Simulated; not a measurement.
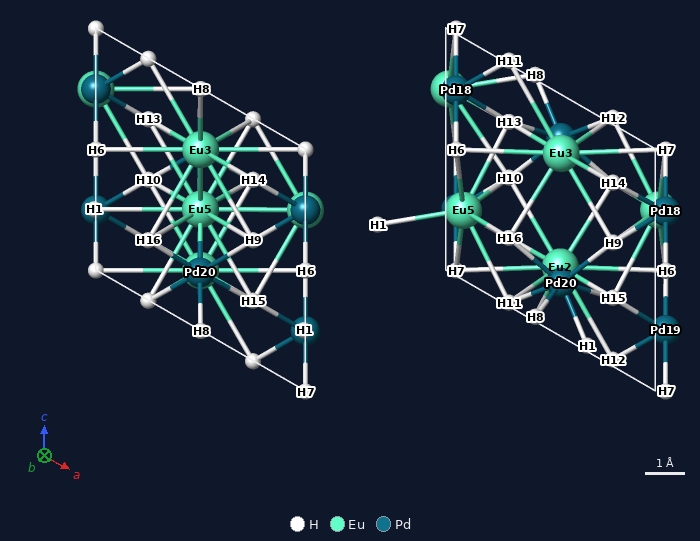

Two geometries of a defect cell of composition EuH3Pd, drawn at one scale. One is the start of a relaxation, the other its converged end. The picture is a ball-and-stick view of the cell of the calculation (origin shifted), seen along the b axis.

The calculation used DFT PBE, scalar-relativistic, plane waves, PAW. (plane-wave cutoff 420 eV; k-point mesh 4 × 4 × 4; occupations gaussian; smearing width 0.05 eV; mesh shifted by (0.5, 0.5, 0.5); collinear spin; atoms relaxed in a fixed cell; force threshold 0.03 eV/Å; at most 40 steps)

> Which geometry has the lower energy?

The right one is the relaxed one. Atoms near the defect were shaken at random by about 0.03 Å in each direction, so part of the fall in energy undoes that. The energy falls by 15.837 eV per cell of the calculation in 16 accepted moves (17 points after the start). Largest force component: 20 eV/Å at the start, 0.025 eV/Å at the end. 1 step only repeated the SCF at the same geometry. The atom that moves furthest is an Eu atom (2.23 Å along [−2 −1 −1]). By element the largest moves are Eu 2.23 Å, H 1.84 Å, Pd 0.49 Å. The cell doesn't change. Near-neighbour distances that change, for instance: Eu–Pd 5.744 → 3.257 Å, Eu–Pd 5.701 → 3.256 Å, Eu–Eu 2.698 → 5.012 Å, Eu–H 4.664 → 2.754 Å. New near contacts form, among them: Eu–H (3.79 → 2.31 Å), Eu–H (3.80 → 2.69 Å), Eu–H (3.80 → 2.70 Å), Eu–H (4.64 → 2.75 Å). Near contacts open, among them: Eu–Eu (2.69 → 3.54 Å), Eu–Eu (2.69 → 3.57 Å), Eu–Eu (2.70 → 5.01 Å), Eu–H (2.68 → 4.45 Å). Among the angles between lasting bonds that change: H–Eu–H 59.9° → 125.8°, Eu–H–Eu 119.9° → 178.9°, Pd–H–Pd 176.3° → 117.8°. The run took 18 min on 8 threads of Arm Neoverse V2 (shared host), peak memory 2 GiB.

Limits of the set-up: the periodic images lie only 6.6 Å apart, so the values are limited by the cell's size; 4f states are treated without a Hubbard U.
